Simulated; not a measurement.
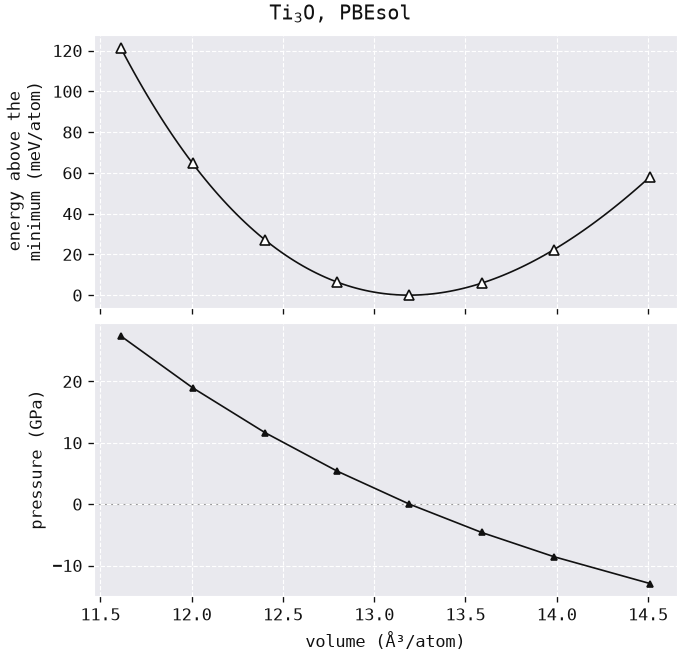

Energy above the minimum and pressure against volume for Ti₃O, space group P-31c (No. 163).

A third-order Birch–Murnaghan fit gives V0 = 13.19 Å³/atom, B0 = 166 GPa and B′ = 4.1. The energy above the minimum is 121.5 meV/atom at volume 11.610 Å³/atom and 58.2 meV/atom at 14.512 Å³/atom; the lowest computed point is at volume 13.193 Å³/atom (0.0 meV/atom), and no other minimum shows. The pressure falls from 27.44 GPa at volume 11.610 Å³/atom to −12.95 GPa at 14.512 Å³/atom, and changes sign near 13.19 Å³/atom. The solid is metallic at every point.

Method: third-order Birch-Murnaghan fit to density functional energies at scaled volumes of the given relaxed cell, shape and atoms relaxed at each volume (as far as symmetry leaves them free); energies count from the fitted minimum; plane waves with PAW datasets, Γ-centred k mesh. Level: PBEsol, no spin polarisation.

```tsv
setting	value
wave cutoff	420 eV
k mesh	12×12×4
occupations	Gaussian
smearing width	0.1 eV
```

Cell as given: a = 5.100 Å, b = 5.100 Å, c = 9.373 Å, α = 90.00°, β = 90.00°, γ = 120.00°; 16 atoms.

Limits of the calculation: no spin polarisation, a magnetic state may lie lower.

Input of one of the runs behind the figure:
```
crystal:
  lattice:
    - [5.15, 0.0, 0.0]
    - [-2.575, 4.4600308295, 0.0]
    - [0.0, 0.0, 9.56]
  atoms:
    - { symbol: Ti, position: [0.3331, 0.9999, 0.118] }
    - { symbol: Ti, position: [0.0001, 0.3332, 0.118] }
    - { symbol: Ti, position: [0.6668, 0.6669, 0.118] }
    - { symbol: Ti, position: [0.0001, 0.6669, 0.382] }
    - { symbol: Ti, position: [0.6668, 0.9999, 0.382] }
    - { symbol: Ti, position: [0.3331, 0.3332, 0.382] }
    - { symbol: Ti, position: [0.6669, 0.0001, 0.882] }
    - { symbol: Ti, position: [0.9999, 0.6668, 0.882] }
    - { symbol: Ti, position: [0.3332, 0.3331, 0.882] }
    - { symbol: Ti, position: [0.9999, 0.3331, 0.618] }
    - { symbol: Ti, position: [0.3332, 0.0001, 0.618] }
    - { symbol: Ti, position: [0.6669, 0.6668, 0.618] }
    - { symbol: O, position: [0.6666666667, 0.3333333333, 0.25] }
    - { symbol: O, position: [0.3333333333, 0.6666666667, 0.75] }
    - { symbol: O, position: [0.0, 0.0, 0.25] }
    - { symbol: O, position: [0.0, 0.0, 0.75] }
basis:
  ecutwfc: 420
kpoints:
  mp_grid: { grid: [12, 12, 4] }
hamiltonian:
  xc: pbesol
scf:
  occupations: { method: gaussian, width: 0.1 }
output:
  forces: true
  stress: true
  eigenvalues: true
  write_density: true
  write_potential: true
  elf: true
  volumetric_format: npy
relax:
  adjacent_minimum: "off"
  f_tol: 0.005
  max_steps: 80
  cell: { stress_tol: 0.05 }
```

Run as:
```bash
dft run input.yaml --threads 4 --pin off --max-ram 10240MiB --backend cpu --events-out ev --progress --plain --runs-dir out
```

Wall-clock times with 16 atoms in the input, where recorded: PBEsol fixed-volume relaxation (7 runs), 1.7 to 2.7 min each; PBEsol cell relaxation, 2.9 min. They ran on 4 threads of virtual AMD Turin (Zen 5). Each time covers all that its run computed. The hosts were shared, so the times are rough. The program was a development build.
